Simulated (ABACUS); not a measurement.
## A series of single points on Te

System: Te (R-3m, 1 atom in the cell).
Method: Kohn-Sham DFT of a periodic cell, PBE, PseudoDojo NC SR 0.4.1 PBE standard, no spin polarisation (ABACUS 3.10.1).

The 7 runs differ only in the geometry, by an even scaling of the cell at fixed fractional positions. The structure derives from a Materials Project entry.

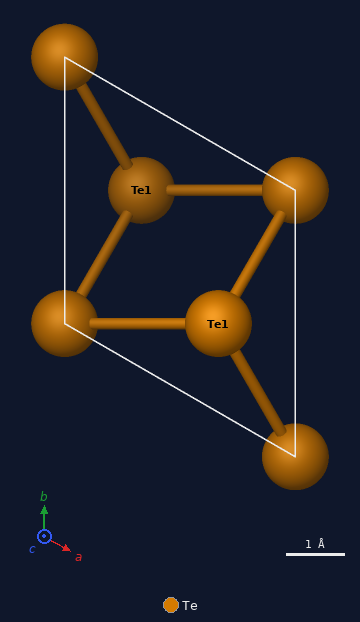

Figure 1. The structure of run 4 (ball-and-stick view of the cell 3 times as large as that of the calculation, set on its symmetry axes, along the c axis; atoms are numbered from 1 in the order of the input).

**Input file of run 4**
```
INPUT_PARAMETERS
suffix              Te
calculation         scf
basis_type          pw
pseudo_dir          ./
symmetry            1
dft_functional      pbe
ecutwfc             83
pseudo_rcut         10
nspin               1
nbands              12
ks_solver           dav
smearing_method     fd
smearing_sigma      0.00367493
scf_thr             1e-08
scf_nmax            100
mixing_type         broyden
mixing_beta         0.7
cal_force           1
cal_stress          1
kpar                4
```

**File STRU of run 4**
```
ATOMIC_SPECIES
Te 127.6000 Te.upf

LATTICE_CONSTANT
1.8897261246

LATTICE_VECTORS
2.3059043427 1.3313144930 1.6909537039
-2.3059043427 1.3313144930 1.6909537039
0.0000000000 -2.6626289860 1.6909537039

ATOMIC_POSITIONS
Direct

Te
0.0
1
0.5000000000 0.5000000000 0.5000000000 1 1 1
```

**File KPT of run 4**
```
K_POINTS
0
Gamma
9 9 9 0 0 0
```

Command:
```bash
OMP_NUM_THREADS=1 mpirun -np 4 abacus > log
```

Lattice vectors (Å) and fractional positions of run 4:
```
   2.305904    1.331314    1.690954
  -2.305904    1.331314    1.690954
   0.000000   -2.662629    1.690954
Te  0.500000  0.500000  0.500000
```

Run 6 differs from it as follows:
```diff
-2.3059043427 1.3313144930 1.6909537039
--2.3059043427 1.3313144930 1.6909537039
-0.0000000000 -2.6626289860 1.6909537039
+2.3362486691 1.3488337980 1.7132056465
+-2.3362486691 1.3488337980 1.7132056465
+0.0000000000 -2.6976675961 1.7132056465
```

**Results, with one run withheld**

| run | volume per atom (Å³) | free energy per atom, from the lowest run given (meV) | pressure (GPa) |
| --- | --- | --- | --- |
| 1 | 29.277 | 68.56 | 7.10 |
| 2 | 29.900 | 44.07 | 5.49 |
| 3 | 30.523 | 25.53 | 4.03 |
| 4 | 31.146 | 12.37 | 2.72 |
| 5 | 31.769 | 4.05 | 1.55 |
| 6 | 32.392 | ? | ? |
| 7 | 33.015 | 0.00 | −0.45 |

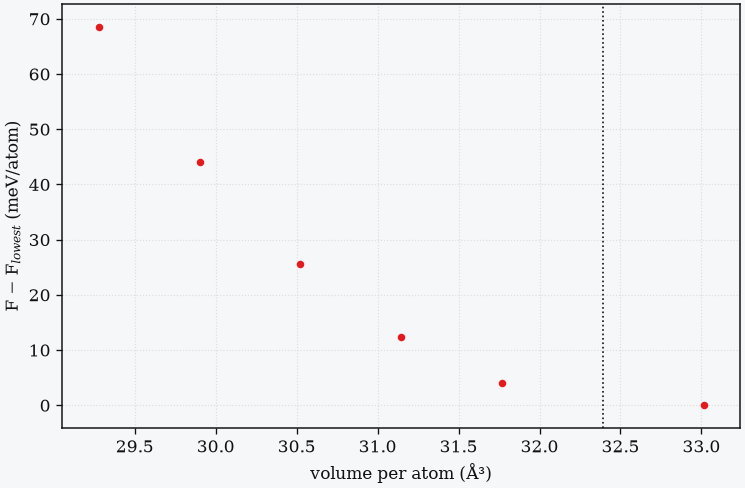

Figure 2. Free energy per atom of the runs given; the dotted line marks run 6.

Estimate the energy of run 6 from the others.

A cubic polynomial in V^(−2/3) (the Birch–Murnaghan form), fitted to the 6 runs given, misses them by at most 0.01 meV per atom. With x = V^(−2/3) − 0.10156 Å⁻², it reads F = 17.027 + 9251.4 x + 1.2364e+06 x² + 2.8573e+06 x³ (meV per atom). At run 6 it gives 0.06 meV per atom, and the run itself gives 0.07. The slope of the fit gives a pressure −dF/dV of 0.50 GPa there, and the run prints 0.50 GPa. The fit has its minimum at 32.711 Å³ per atom, where V d²F/dV² gives 50.1 GPa. Cell shape and fractional positions are held, so this is the stiffness under even scaling; the relaxed bulk modulus wasn't computed.

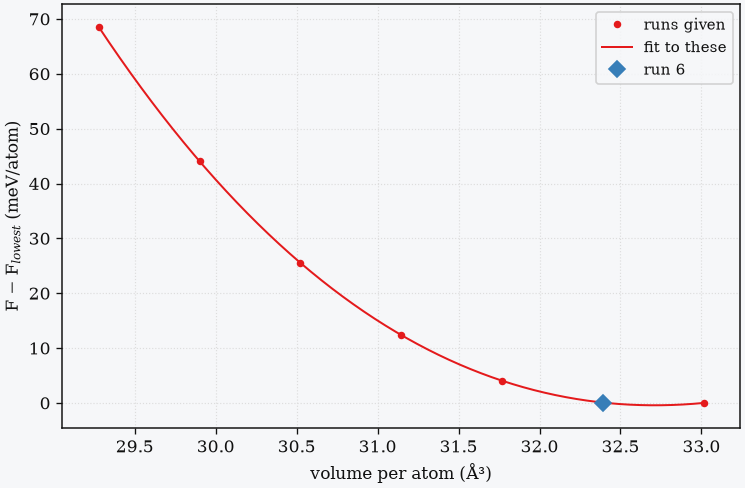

Figure 3. The fit and the withheld run.

**Some lines of the output (run 6)**
```
[...]
                          Volume (Bohr^3) = 218.592
                             Volume (A^3) = 32.392
 E_Fermi        0.7213381347         9.8143088164
 E_Fermi        0.7201503493         9.7981481669
 E_Fermi        0.7204213043         9.8018346990
 E_Fermi        0.7206994719         9.8056193634
 E_KS(sigma->0) -209.7137839004      -2853.3024101862
 E_Fermi        0.7207264098         9.8059858730
 final etot is -2853.3050703 eV
 EFERMI = 9.805985873 eV
 TOTAL-PRESSURE: 4.968430 KBAR
 !FINAL_ETOT_IS -2853.3050703106523542 eV
```

Cost: 7 timed runs behind this (PBE equation of state) took 6.4 to 7.6 s of wall time each (median 6.8 s), on 4 MPI ranks of Intel Xeon Platinum 8488C (Sapphire Rapids). The hosts were shared with other jobs.
